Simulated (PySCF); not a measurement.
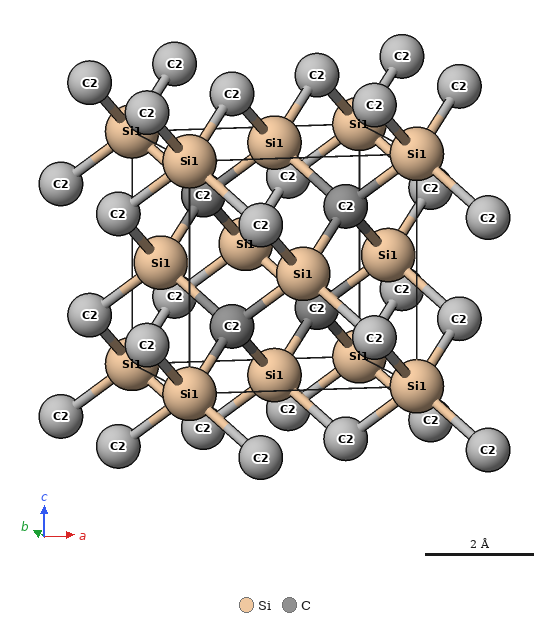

The structure (ball-and-stick view of the cell 4 times as large as that of the calculation, set on its symmetry axes, seen slightly off an axis; neighbours outside the cell are drawn fainter; atoms are numbered from 1 in the order of the input). Near neighbours in the crystal (not all of them lie inside the picture): Si has 4 C at 1.89 Å; C has 4 Si at 1.89 Å.

# SiC: charges calculation

SiC (F-43m, 2 atoms in the cell), computed with Kohn-Sham DFT of a periodic cell in Gaussian orbitals, PBEsol, pob-tzvp-rev2 (all-electron), no spin polarisation (PySCF 2.14.0).

The structure derives from an entry of the Crystallography Open Database.

Input file
```python
import json
import numpy as np
from pyscf.pbc import gto, scf, dft, df

cell = gto.Cell()
cell.basis = 'pob-tzvp-rev2'
cell.fromfile('SiC.cif')
cell.exp_to_discard = 0.1
cell.precision = 1e-08
cell.max_memory = 5040  # MB
cell.verbose = 4
cell.build()

res = {}
kpts = cell.make_kpts([2, 2, 2])
mf = dft.KRKS(cell, kpts, xc='pbesol')
mf = mf.density_fit()
mf.with_df._cderi = 'cderi.h5'  # three-centre integrals saved by an earlier run on this cell, basis and mesh
mf.conv_tol = 1e-07
mf.max_cycle = 60

mf.kernel()
res.update(converged=bool(mf.converged), e_tot=mf.e_tot, nelec=cell.nelectron, nao=cell.nao, mesh=list(map(int, cell.mesh)), a=cell.lattice_vectors().tolist(), coords=cell.atom_coords().tolist(),
           mo_energy=[np.real(x).tolist() for x in mf.mo_energy], mo_occ=[np.real(x).tolist() for x in mf.mo_occ])
res.update(kpts=cell.get_scaled_kpts(kpts).tolist())
res['parts'] = {k: float(np.real(v)) for k, v in mf.scf_summary.items() if np.isscalar(v)}
json.dump(res, open('results.json', 'w'))
if not mf.converged:
    raise SystemExit('SCF not converged')

print('levels (eV)')
for i, kp in enumerate(res['kpts'][:40]):
    print('k %7.4f %7.4f %7.4f  ' % tuple(kp), ' '.join('%.3f' % (x * 27.211386) for x in res['mo_energy'][i][:15]))

# Mulliken populations
dm, s = np.asarray(mf.make_rdm1()), np.asarray(mf.get_ovlp())
sites = cell.aoslice_by_atom()[:, 2:]
tot = np.einsum('kij,kji->i', dm, s).real / len(kpts)
res['mulliken'] = [cell.atom_charge(i) - tot[a0:a1].sum() for i, (a0, a1) in enumerate(sites)]
print('Mulliken charges', np.round(res['mulliken'], 5))
res['meta_lowdin'] = mf.mulliken_meta()[1].tolist()
res['done'] = True
json.dump(res, open('results.json', 'w'))
```

File SiC.cif
```
data_SiC
_cell_length_a 3.08157135
_cell_length_b 3.08157135
_cell_length_c 3.08157135
_cell_angle_alpha 60.00000000
_cell_angle_beta 60.00000000
_cell_angle_gamma 60.00000000
_space_group_name_H-M_alt 'P1'
_space_group_name_Hall 'P 1'
_space_group_IT_number 1
loop_
_space_group_symop_operation_xyz
'x,y,z'
loop_
_atom_site_label
_atom_site_type_symbol
_atom_site_symmetry_multiplicity
_atom_site_Wyckoff_symbol
_atom_site_fract_x
_atom_site_fract_y
_atom_site_fract_z
_atom_site_occupancy
Si1 Si 1 a 0.0000000000 0.0000000000 0.0000000000 1
C1 C 1 a 0.7500000000 0.7500000000 0.7500000000 1
```

Run on 4 threads of Intel Xeon @ 2.50GHz (Skylake/Cascade Lake), 189 GiB of memory available, shared host.

Launched with:
```bash
OMP_NUM_THREADS=4 python -u run.py > log
```

The program's output
```
Discarded 0 diffused primitive functions, 0 contracted functions

******** <class 'pyscf.pbc.dft.krks.KRKS'> ********
method = KRKS
initial guess = minao
damping factor = 0
level_shift factor = 0
DIIS = <class 'pyscf.scf.diis.CDIIS'>
diis_start_cycle = 1
diis_space = 8
diis_damp = 0
SCF conv_tol = 1e-07
SCF conv_tol_grad = None
SCF max_cycles = 60
direct_scf = True
direct_scf_tol = 1e-13

******** PBC SCF flags ********
N kpts = 8
Exchange divergence treatment (exxdiv) = ewald
    madelung (= occupied orbital energy shift) = 0.2783621531356876
    Total energy shift due to Ewald probe charge = -1/2 * Nelec*madelung = -2.78362153136
DF object = <pyscf.pbc.df.df.GDF object>
XC functionals = pbesol
small_rho_cutoff = 0
radial grids:
    Treutler-Ahlrichs [JCP 102, 346 (1995); DOI:10.1063/1.469408] (M4) radial grids

becke partition: Becke, JCP 88, 2547 (1988); DOI:10.1063/1.454033
pruning grids: <function nwchem_prune>
grids dens level: 3
symmetrized grids: False
atomic radii adjust function: <function treutler_atomic_radii_adjust>
Set gradient conv threshold to 0.000316228

******** <class 'pyscf.pbc.df.rsdf_builder._RSNucBuilder'> ********
mesh = [11 11 11] (1331 PWs)
ke_cutoff = 14.55216331980529
omega = 0.4809254952119786
exclude_d_aux = False
exclude_dd_block = True
j2c_eig_always = False
has_long_range = True
tot grids = 31948
cell vol = 139.636285  sum(weights) = 139.62419
nelec by numeric integration = 19.999978045945298
init E= -327.580904936506
  HOMO = 0.353525594134  LUMO = 0.446724225744  gap/eV = 2.53606
nelec by numeric integration = 20.000006521887734
cycle= 1 E= -326.624828097301  delta_E= 0.956  |g|= 1.68  |ddm|= 7.19
  HOMO = 0.455115225326  LUMO = 0.489286216321  gap/eV = 0.92984
nelec by numeric integration = 20.000309271211353
cycle= 2 E= -326.482075084435  delta_E= 0.143  |g|= 2.36  |ddm|= 5.96
  HOMO = 0.402584141236  LUMO = 0.451200235588  gap/eV = 1.32291
nelec by numeric integration = 20.000016281368314
cycle= 3 E= -326.68912092896  delta_E= -0.207  |g|= 0.386  |ddm|= 5.51
  HOMO = 0.418409035601  LUMO = 0.449561034584  gap/eV = 0.84769
nelec by numeric integration = 20.000022305904757
cycle= 4 E= -326.693763953238  delta_E= -0.00464  |g|= 0.0661  |ddm|= 0.44
  HOMO = 0.419962596684  LUMO = 0.448364349707  gap/eV = 0.77285
nelec by numeric integration = 20.000024058753596
cycle= 5 E= -326.693826631664  delta_E= -6.27e-05  |g|= 0.00101  |ddm|= 0.0788
  HOMO = 0.419853682785  LUMO = 0.448318465839  gap/eV = 0.77457
nelec by numeric integration = 20.000024072591106
cycle= 6 E= -326.693826663493  delta_E= -3.18e-08  |g|= 0.000183  |ddm|= 0.00198
  HOMO = 0.419869081911  LUMO = 0.448320084059  gap/eV = 0.77419
```

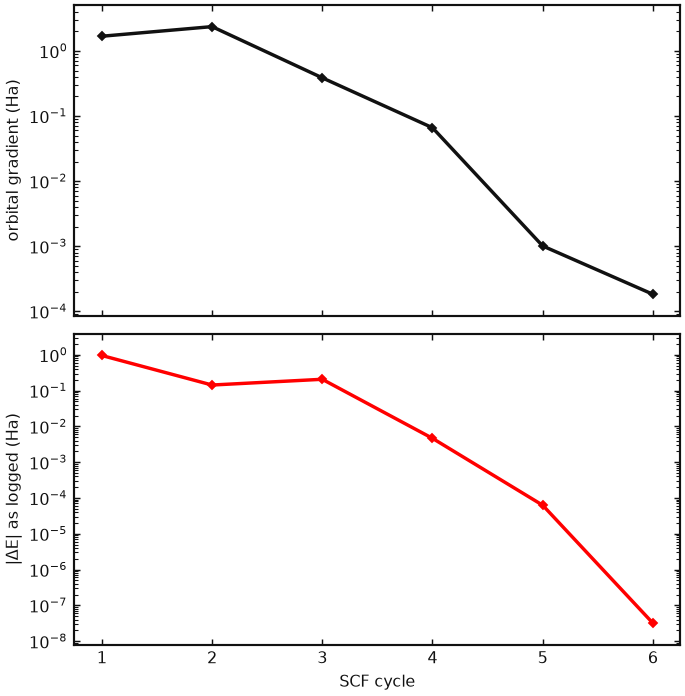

Convergence of the self-consistent field: orbital gradient and size of the energy change against the SCF cycle. The residual falls almost steadily, with no more than small rises.

```
nelec by numeric integration = 20.000024073337414
Extra cycle  E= -326.693826663913  delta_E= -4.2e-10  |g|= 0.000122  |ddm|= 0.00036
converged SCF energy = -326.693826663913
levels (eV)
k  0.0000  0.0000  0.0000   -1759.897 -250.026 -121.661 -78.580 -78.580 -78.580 -4.424 11.425 11.425 11.425 17.643 18.002 18.002 18.003 26.302
k  0.0000  0.0000  0.5000   -1759.898 -250.032 -121.663 -78.578 -78.578 -78.577 -0.720 2.302 10.189 10.189 16.541 18.161 18.162 21.793 29.843
k  0.0000  0.5000  0.0000   -1759.898 -250.032 -121.663 -78.578 -78.578 -78.577 -0.720 2.302 10.189 10.189 16.541 18.162 18.162 21.792 29.843
k  0.0000  0.5000  0.5000   -1759.898 -250.030 -121.663 -78.578 -78.578 -78.577 0.796 3.117 7.844 7.845 12.199 15.373 25.361 25.362 27.370
k  0.5000  0.0000 -0.0000   -1759.898 -250.032 -121.663 -78.578 -78.578 -78.577 -0.720 2.302 10.189 10.189 16.541 18.162 18.163 21.792 29.843
k  0.5000  0.0000  0.5000   -1759.898 -250.030 -121.663 -78.578 -78.578 -78.577 0.796 3.118 7.844 7.845 12.200 15.372 25.360 25.362 27.371
k  0.5000  0.5000  0.0000   -1759.898 -250.030 -121.663 -78.578 -78.578 -78.577 0.796 3.118 7.844 7.845 12.200 15.372 25.360 25.362 27.371
k  0.5000  0.5000  0.5000   -1759.898 -250.032 -121.663 -78.578 -78.578 -78.577 -0.720 2.302 10.189 10.189 16.541 18.162 18.163 21.792 29.843
Mulliken charges [ 0.58092 -0.58092]
 ** Mulliken pop on meta-lowdin orthogonal AOs **
 ** Mulliken pop  **
pop of  0 Si 1s           1.99998
pop of  0 Si 2s           1.99943
pop of  0 Si 3s           0.98397
pop of  0 Si 4s           0.00021
pop of  0 Si 5s           0.00054
pop of  0 Si 2px          1.99978
pop of  0 Si 2py          1.99978
pop of  0 Si 2pz          1.99978
pop of  0 Si 3px          0.67104
pop of  0 Si 3py          0.67101
pop of  0 Si 3pz          0.67111
pop of  0 Si 4px          0.00176
pop of  0 Si 4py          0.00176
pop of  0 Si 4pz          0.00176
pop of  0 Si 5px          0.00161
pop of  0 Si 5py          0.00161
pop of  0 Si 5pz          0.00160
pop of  0 Si 3dxy         0.01191
pop of  0 Si 3dyz         0.00871
pop of  0 Si 3dz^2        0.01511
pop of  0 Si 3dxz         0.00871
pop of  0 Si 3dx2-y2      0.01191
pop of  1 C 1s            1.99978
pop of  1 C 2s            1.00472
pop of  1 C 3s            0.00020
pop of  1 C 4s            0.00012
pop of  1 C 2px           1.30565
pop of  1 C 2py           1.30563
pop of  1 C 2pz           1.30564
pop of  1 C 3px           0.00362
pop of  1 C 3py           0.00362
pop of  1 C 3pz           0.00361
pop of  1 C 4px           0.00029
pop of  1 C 4py           0.00029
pop of  1 C 4pz           0.00029
pop of  1 C 3dxy          0.00073
pop of  1 C 3dyz          0.00051
pop of  1 C 3dz^2         0.00096
pop of  1 C 3dxz          0.00051
pop of  1 C 3dx2-y2       0.00073
 ** Mulliken atomic charges  **
charge of    0Si =      0.93692
charge of    1C =     -0.93692
```

Results in brief

| quantity | value |
| --- | --- |
| outcome | converged |
| space group (tolerance 0.01 Å) | F-43m (216) |
| electrons in bands | 20 |
| free energy | −8889.7919 eV |
| total energy | −8889.7919 eV |
| Fermi energy | 11.425 eV |
| gap on the k-point mesh | 0.77 eV |
| wall time | 21 s (CPU time 62 s) |
| peak memory | 0.84 GiB |

Notes

Points of doubt noted for this run: coarse mesh. The k-point mesh may be coarse for a cell of this size, so the results may not be converged.
